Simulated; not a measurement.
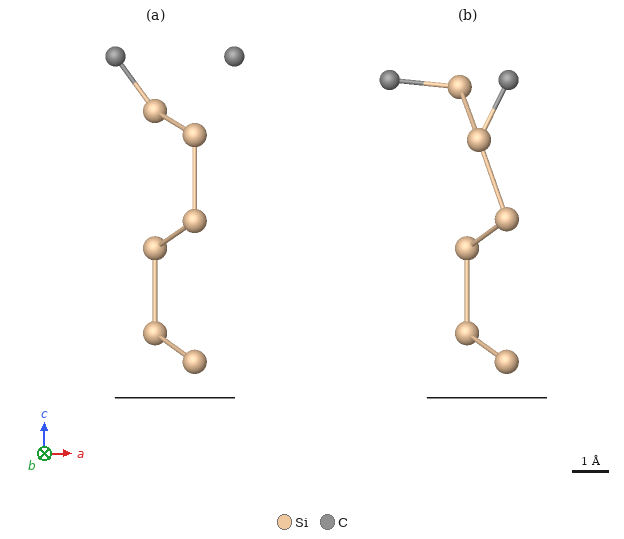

The structure of a slab of composition Si6C (cut from the P6_3/mmc phase) before (left) and after (right) a constrained relaxation, at one scale.

The picture is a ball-and-stick view of the 1 × 2 repeat of the cell, outlined in the plane, without the vacuum, seen along the b axis.

Case: C put at a bridge Si-Si site. The slab is the (0 0 1) face of Si with C on it. 3 atoms are held fixed.

Level of theory: DFT PBEsol, scalar-relativistic, plane waves, PAW. (plane-wave cutoff 420 eV; k-point mesh 9 × 9 × 1; occupations gaussian; smearing width 0.05 eV; collinear spin; dipole correction; atoms relaxed in a fixed cell; force threshold 0.03 eV/Å; at most 70 steps)

Summarise the run.

Answer. The atom that moves furthest is the C atom (1.24 Å at 58° to the normal (−c side)). By element the largest moves are C 1.24 Å, Si 0.78 Å. The cell doesn't change. Near-neighbour distances that change, for instance: C–Si 3.293 → 2.356 Å, Si–Si 2.308 → 3.142 Å, C–Si 2.453 → 1.863 Å, Si–Si 2.308 → 2.474 Å. New near contacts form, among them: C–Si (2.45 → 1.86 Å). Near contacts open, among them: Si–Si (2.31 → 3.14 Å). Among the angles between lasting bonds that change: Si–Si–Si 106.9° → 129.4°, Si–Si–Si 109.0° → 129.5°, Si–Si–C 121.1° → 106.0°. Over 9 geometry steps the energy falls by 1.960 eV per cell of the calculation. Largest force component left free by the constraints: 1.9 eV/Å at the start, 0.011 eV/Å at the end. The run may lie on a higher electronic state than the lowest, so the end point isn't shown to be the ground-state structure. Cost: 18 min on 2 threads of Intel(R) Xeon(R) Processor @ 2.50GHz (Skylake/Cascade Lake) (shared host), peak memory 1.1 GiB.

Limits of the set-up: the periodic images lie only 3.8 Å apart, so the values are limited by the cell's size.
